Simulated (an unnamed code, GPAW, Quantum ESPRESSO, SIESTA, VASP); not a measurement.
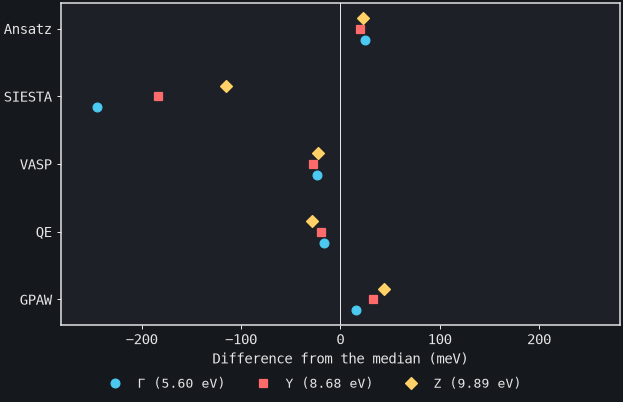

Lowest conduction level at each named k point, counted from the valence-band top at T, for MgF₂, space group Amm2 (No. 38), 3 atoms in the primitive cell; a = 3.24 Å, b = 3.77 Å, c = 3.77 Å, α = 44.09°, β = 90.00°, γ = 90.00°. Five programs ran PBE (no spin polarisation, no spin-orbit coupling) on the same cell and 8×10×10 k mesh. The plot shows each result less the median of the plane-wave runs, which the legend gives. In reduced coordinates of the cell that was run, Y is (0, −0.5, −0.5), Z is (−0.5, 0, 0) and T is (−0.5, −0.5, −0.5).

Question: What spread should one expect between these programs?

Answer: The plane-wave programs (unnamed code, VASP, GPAW and Quantum ESPRESSO) agree within 72 meV at these points; their potentials differ as well, also in the shells treated as valence. SIESTA departs by up to −245 meV (at Γ). At a point that isn't plotted the departure is larger: +504 meV for SIESTA at S.

| program | kind | valence electrons | Γ (eV) | Y (eV) | Z (eV) |
| --- | --- | --- | --- | --- | --- |
| GPAW | plane waves | 24 | 5.615 | 8.710 | 9.936 |
| Quantum ESPRESSO | plane waves | 16 | 5.583 | 8.658 | 9.864 |
| VASP | plane waves | 16 | 5.575 | 8.650 | 9.870 |
| SIESTA | local basis | 24 | 5.354 | 8.494 | 9.777 |
| unnamed code | plane waves | 24 | 5.624 | 8.697 | 9.915 |

Settings. GPAW PAW data sets (gpaw-data 1.2.1), 800 eV cutoff, Fermi-Dirac smearing of 0.05 eV (GPAW 26.7.0). SSSP 1.3 efficiency PBE, 748 eV cutoff, Fermi-Dirac smearing of 0.05 eV (Quantum ESPRESSO). VASP PAW PBE potentials, release 64 (Mg, F), 520 eV cutoff, Fermi-Dirac smearing of 0.05 eV (VASP 6.6.1). PseudoDojo 0.4 standard (PBE files), DZP (energy shift 0.002 Ry) basis, Fermi-Dirac smearing of 0.05 eV (SIESTA 5.4.2). Unnamed-code PAW, 420 eV cutoff, Fermi-Dirac smearing of 0.05 eV (unnamed code).

LDA, GGA and most meta-GGA functionals understate gaps. The usual form of MgF2 is rutile. SIESTA: the basis of atomic orbitals isn't converged, which shifts gaps and empty levels.

Cost of the runs:

- unnamed code: 3.9 s of wall time on 2 threads of an Arm Neoverse V1, started by `dft run input.yaml --threads 2 --pin off --max-ram 5120MiB --backend cpu --events-out ev --progress --plain --runs-dir out`.
- VASP: started by `mpirun -np 1 vasp_std > vasp.out`.
- GPAW: started by `OMP_NUM_THREADS=1 python run.py`.
- SIESTA: started by `siesta MgF2.fdf > MgF2.out 2>&1`.

Each run was timed once on a shared host, so it is rough. A time includes anything else that the run computed. The unnamed code was a development build. The version of Quantum ESPRESSO was 7.5.
